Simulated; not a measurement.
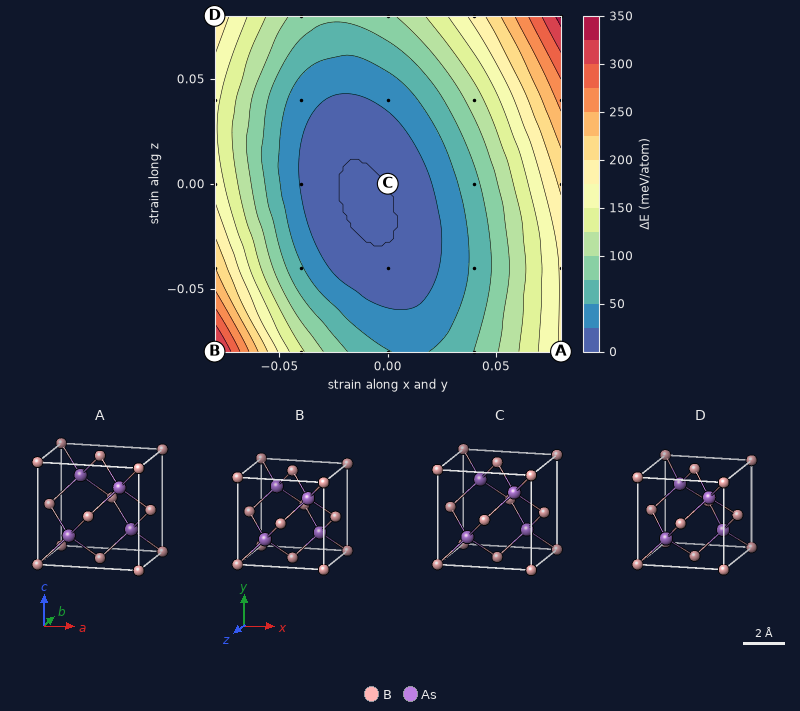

A scan of solid BAs (F-43m): the cell is strained equally along x and y and separately along z, with the atoms kept at their fractional coordinates. x, y and z are the Cartesian axes of the input. The map is interpolated between the computed points (dots). The lettered frames are marked on it. The picture is a ball-and-stick view of the conventional cell (4 times the calculation's cell), seen slightly off an axis. Lengths and directions refer to the drawn axes.

These are results of DFT LDA, scalar-relativistic, plane waves, PAW, not measurements. (plane-wave cutoff 420 eV; k-point mesh 10 × 10 × 10; occupations gaussian; smearing width 0.05 eV; no spin polarisation). Energies (free energies at the smearing named) are counted from the cell as listed in its source, which wasn't relaxed.

**Where is the lowest point of the map, and what else does it tell?**

In pairs of (strain along x and y; strain along z): the lowest computed point lies at (0.000, 0.000) (0 meV/atom), the highest at (−0.080, −0.080) (343 meV/atom). The valley is tilted: raising the in-plane strain is made harder by raising the strain along z (cross term 0.31 of the geometric mean of the two curvatures). Over the ranges scanned the energy rises more along the first axis, the in-plane strain. The pressure runs from −22.1 GPa at (0.080, 0.080) to 50.8 GPa at (−0.080, −0.080). The band gap on the mesh, 1.13 eV in the reference, closes at 6 of the 25 computed points. The frames lie at A (0.080, −0.080): 178 meV/atom, B (−0.080, −0.080): 343 meV/atom, C (0.000, 0.000): 0 meV/atom, D (−0.080, 0.080): 193 meV/atom.

Time and hardware: 25 of the runs behind this (LDA single point; inputs of 2 atoms) took 1.4 to 3.9 s of wall time each (median 2.9 s), on one thread of Arm Neoverse V2. Launch command: `dft run input.yaml --threads 1 --pin off --max-ram 2560MiB --backend cpu --events-out ev --progress --plain --runs-dir out`. The hosts were shared, and the program was a development build.
